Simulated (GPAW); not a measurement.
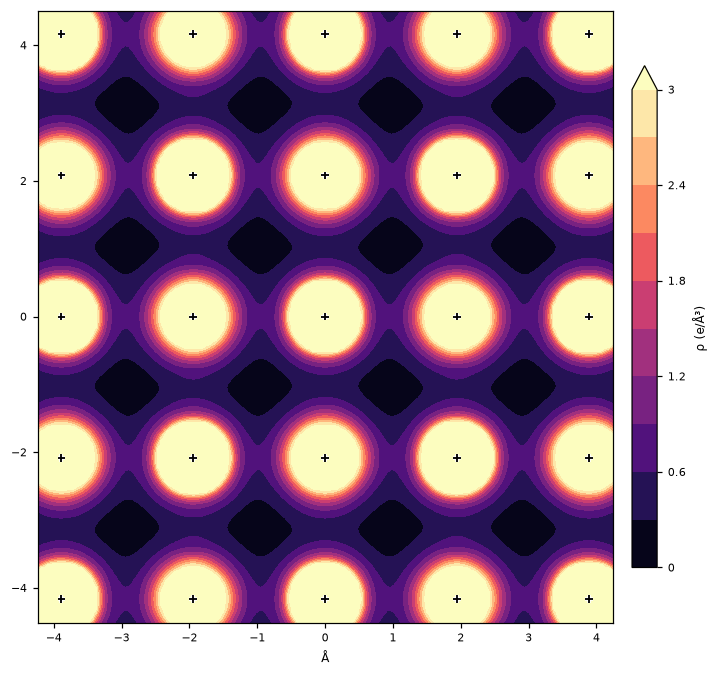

The valence charge density (pseudo) on a plane through atoms (crosses mark nuclei in the plane).

The calculation used GPAW 26.7.0, Kohn-Sham DFT of a periodic cell, PBE, GPAW PAW data sets (gpaw-data 1.2.1).

Candidates:
A. CoO, a = 2.83 Å, b = 2.83 Å, c = 2.72 Å, α = 90.00°, β = 90.00°, γ = 120.00°. Space group P-6m2; a generated structure, not necessarily the stable one; spin-polarised.
B. CuO, a = 3.89 Å, b = 3.91 Å, c = 4.16 Å, α = 90.00°, β = 90.00°, γ = 90.00°. Space group Pmmm; a cell that goes back to a database of computed crystals (as listed there, or changed since), not necessarily the ambient phase; computed pressure about 13 GPa in this cell.

Question: Which candidate gave the map?

Answer: Candidate B: CuO on the (010) plane of the conventional cell, which holds Cu and O. Cu–O (1.94 Å): ρ at the midpoint is about 0.65 e/Å³. Cu–O (2.08 Å): ρ is about 0.47 e/Å³ halfway.

Of two timed runs behind this (PBE single point; inputs of 2 to 6 atoms), the shorter took 41 s of wall time and the longer 2.4 min, on one thread of Arm Neoverse V1 or Intel Xeon 6975P-C (Granite Rapids). The hosts were shared with other jobs, which can slow a run.
